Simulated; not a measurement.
System: ZnO₂.

The calculation's input:

```
crystal:
  lattice:
    - [4.997411309, 0.1226807198, 0.1226807198]
    - [0.1226807198, 4.997411309, 0.1226807198]
    - [0.1226807198, 0.1226807198, 4.997411309]
  atoms:
    - { symbol: Zn, position: [0.0, 0.5, 0.5] }
    - { symbol: Zn, position: [0.5, 0.5, 0.0] }
    - { symbol: Zn, position: [0.5, 0.0, 0.5] }
    - { symbol: Zn, position: [0.0, 0.0, 0.0] }
    - { symbol: O, position: [0.4124604578, 0.0875395422, 0.9124604578] }
    - { symbol: O, position: [0.0875395422, 0.9124604578, 0.4124604578] }
    - { symbol: O, position: [0.9124604578, 0.4124604578, 0.0875395422] }
    - { symbol: O, position: [0.5875395422, 0.5875395422, 0.5875395422] }
    - { symbol: O, position: [0.4124604578, 0.4124604578, 0.4124604578] }
    - { symbol: O, position: [0.0875395422, 0.5875395422, 0.9124604578] }
    - { symbol: O, position: [0.9124604578, 0.0875395422, 0.5875395422] }
    - { symbol: O, position: [0.5875395422, 0.9124604578, 0.0875395422] }
basis:
  ecutwfc: 520.0
kpoints:
  mp_grid: { grid: [6, 6, 6] }
hamiltonian:
  xc: pbesol
scf:
  occupations: { method: gaussian, width: 0.05 }
output:
  forces: true
  stress: true
  eigenvalues: true
  write_density: true
  write_potential: true
  elf: true
  volumetric_format: npy
```

Run with:

```sh
dft run input.yaml --threads 4 --pin off --max-ram 8192MiB --backend cpu --events-out ev --progress --plain --runs-dir out
```

Below, planes, directions and counts refer to the conventional cell (a = 6.89 Å, b = 6.89 Å, c = 9.08 Å, α = 90.00°, β = 90.00°, γ = 120.00°).

Space group R-3; a cell that goes back to a database of computed crystals (as listed there, or changed since), not necessarily the ambient phase; not relaxed (largest force 1.4 eV/Å); computed pressure about −11 GPa in this cell.

All numbers below come from an electronic-structure code, DFT PBEsol, scalar-relativistic, plane waves, PAW.

> Predict the valence pseudo-density and electron localisation function between the atoms.

O–O (1.49 Å): the density is about 1.7 e/Å³ at the midpoint; the ELF peaks at about 0.70 between the atoms.
Zn–O (2.20 Å): ρ at the midpoint is about 0.37 e/Å³; the ELF peaks at about 0.90 in the valence shell of O, 0.7 Å from its nucleus, and drops to about 0.10 between the two atoms: no localised pair shows between them.

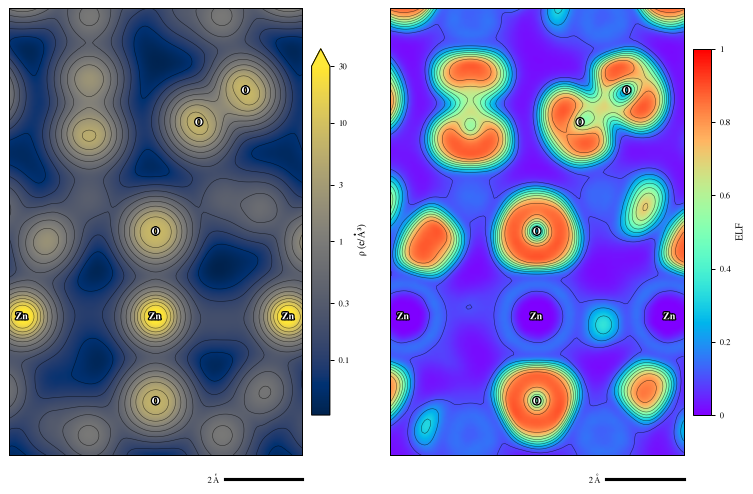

Computed valence pseudo-density and electron localisation function on the (011) plane of the conventional cell, in this order. Atoms just off the plane (Zn, 0.7 Å away and O, 0.3 Å away) can leave unmarked features too.

Core electrons are frozen (PAW), and the valence fields are smoothed inside the atomic spheres.

The PBEsol single point behind this (12 atoms in its input) needed 9.2 s of wall time on 4 threads of Intel Xeon Platinum 8259CL (Skylake/Cascade Lake), with a peak memory of 0.79 GiB. The host was shared, and the program was a development build.
